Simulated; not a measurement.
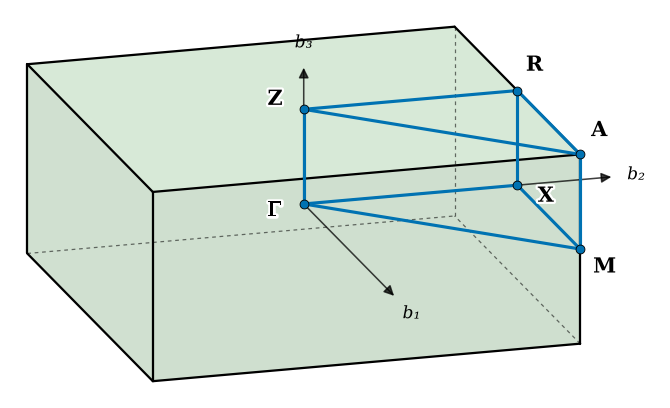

Crystal: ZrGeSe, the geometry relaxed with the program, DFT LDA, scalar-relativistic, plane waves, PAW. The first Brillouin zone and its special points. Symmetry computed with spglib at a tolerance of 0.002 Å; standard conventional cell.

Space group P4/nmm, No. 129, origin choice 1; a = 3.653 Å, b = 3.653 Å, c = 8.205 Å, α = 90.00°, β = 90.00°, γ = 90.00°.

Labels and path follow the convention of Hinuma et al. (2017), as computed by seekpath; the arrows show the directions of the reciprocal primitive vectors b₁, b₂, b₃, in which coordinates are given; lengths include the factor 2π.

List the special points with their coordinates and distances from Γ.

```json
{"point": "Γ", "k₁": "0", "k₂": "0", "k₃": "0", "length of k (1/Å)": "0.000"}
{"point": "Z", "k₁": "0", "k₂": "0", "k₃": "1/2", "length of k (1/Å)": "0.383"}
{"point": "M", "k₁": "1/2", "k₂": "1/2", "k₃": "0", "length of k (1/Å)": "1.216"}
{"point": "A", "k₁": "1/2", "k₂": "1/2", "k₃": "1/2", "length of k (1/Å)": "1.275"}
{"point": "R", "k₁": "0", "k₂": "1/2", "k₃": "1/2", "length of k (1/Å)": "0.941"}
{"point": "X", "k₁": "0", "k₂": "1/2", "k₃": "0", "length of k (1/Å)": "0.860"}
```

What is the zone's volume?

(2π)³ over the primitive cell's volume of 109.52 Å³: 2.26 Å⁻³.

Run time: the LDA cell relaxation behind this (6 atoms in its input) took 57 s (wall time) on one thread (processor not recorded). Launch command: `dft run input.yaml --threads 1 --pin off --max-ram 2560MiB --backend cpu --events-out ev --progress --plain --runs-dir out`. The program was a development build.
